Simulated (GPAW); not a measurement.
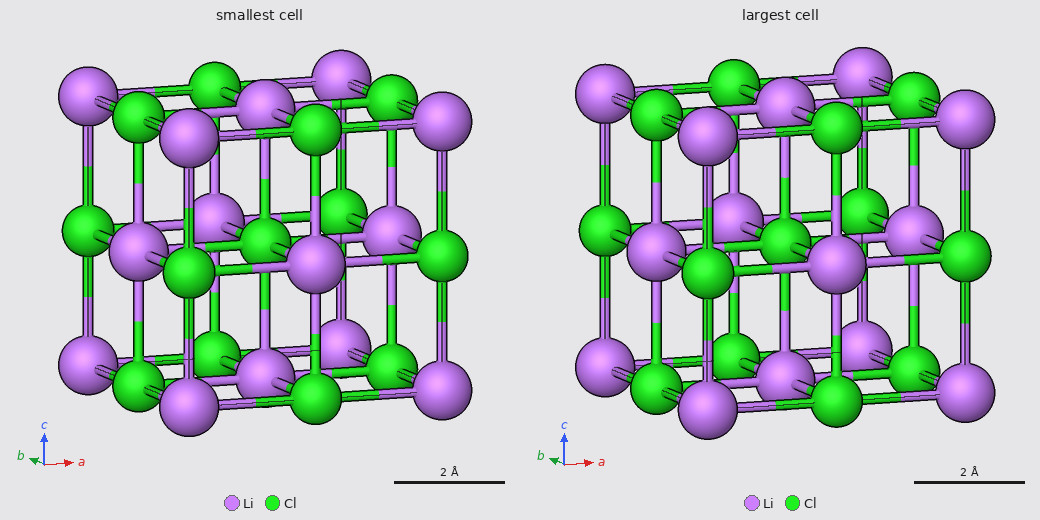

LiCl, rock salt (NaCl type), space group Fm-3m (No. 225), relaxed (cell and atoms, zero pressure) with five choices of dispersion term on top of PBEsol; the smallest and the largest of the relaxed conventional cells are drawn to one scale (sticks follow a distance rule). The start was a structure as deposited in the Crystallography Open Database.

Alike in all runs: GPAW 26.7.0; functional PBEsol; potentials PAW data sets generated in the run's folder for this functional; cutoff 800 eV; k mesh 9 × 9 × 9 on the run's cell of 2 atoms; occupations fermi-dirac, width 0.05 eV; no spin polarisation; no spin-orbit coupling.

```tsv
level	volume (Å³/atom)	a (Å)	gap (eV)
D4	15.92	5.031	6.47
D3(BJ)	?	?	?
D3(BJ)-ATM	15.56	4.993	6.61
none	16.25	5.066	6.34
D3	15.70	5.008	6.55
```

Fill in the row of D3(BJ).

Answer. Volume 15.44 Å³/atom; a 4.980 Å; gap 6.66 eV. That is the smallest volume of all.

Order the levels by the relaxed volume, smallest first.

Answer. D3(BJ) (15.44 Å³/atom), D3(BJ)-ATM (15.56 Å³/atom), D3 (15.70 Å³/atom), D4 (15.92 Å³/atom), none (16.25 Å³/atom). Rows within a few tenths of a per cent can't be told apart.

Gaps are the least found on the k-mesh, which misses some points of high symmetry; where the band edges lie there, the true gap is smaller, at times by an eV.

Caveat: later steps reuse the first step's grids.

Cost: 5 timed runs behind this (inputs of 2 atoms) needed 18 to 35 s of wall time each (median 23 s), on one thread of Intel Xeon 6975P-C (Granite Rapids). Of these: PBEsol cell relaxation, 18 s; PBEsol+D3 cell relaxation, 19 s; PBEsol+D3(BJ) cell relaxation, 23 s; PBEsol+D4 cell relaxation, 35 s. The times give a sense of scale, and aren't a controlled comparison. The hosts were shared, so the times are rough.
